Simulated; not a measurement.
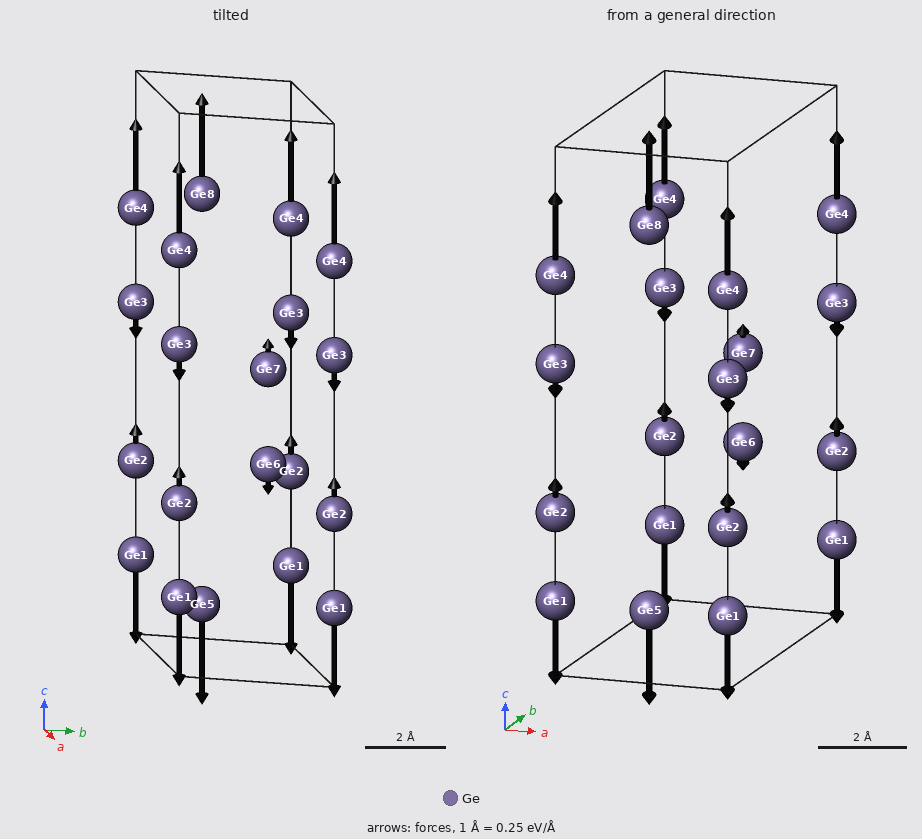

Spheres-only drawing of the structure, looking slightly off an axis and from a general direction. The simulation cell is outlined; an atom on or near a face, edge or corner is repeated at each equivalent position. The arrows are the computed forces on the atoms.

System: Ge. The numbers come from DFT r2SCAN, scalar-relativistic, plane waves, PAW, using E_cut = 500 eV, k-point mesh 10×10×3, Gaussian smearing of 0.03 eV, no spin polarisation.

Q: Are the forces small enough to call this converged?

A: No. The atoms still feel forces of up to about 0.55 eV/Å, far above a usual threshold of 0.01 to 0.03 eV/Å.

It goes back to a structure listed in the Materials Project. The crystal was then opened or pressed together across a cut. An electronic-structure calculation with the program was run on it.

Run time: the r2SCAN single point behind this (8 atoms in its input) took 27 s of wall time on 2 threads of virtual AMD Turin (Zen 5), with a peak memory of 0.99 GiB. The host was shared, and the program was a development build.
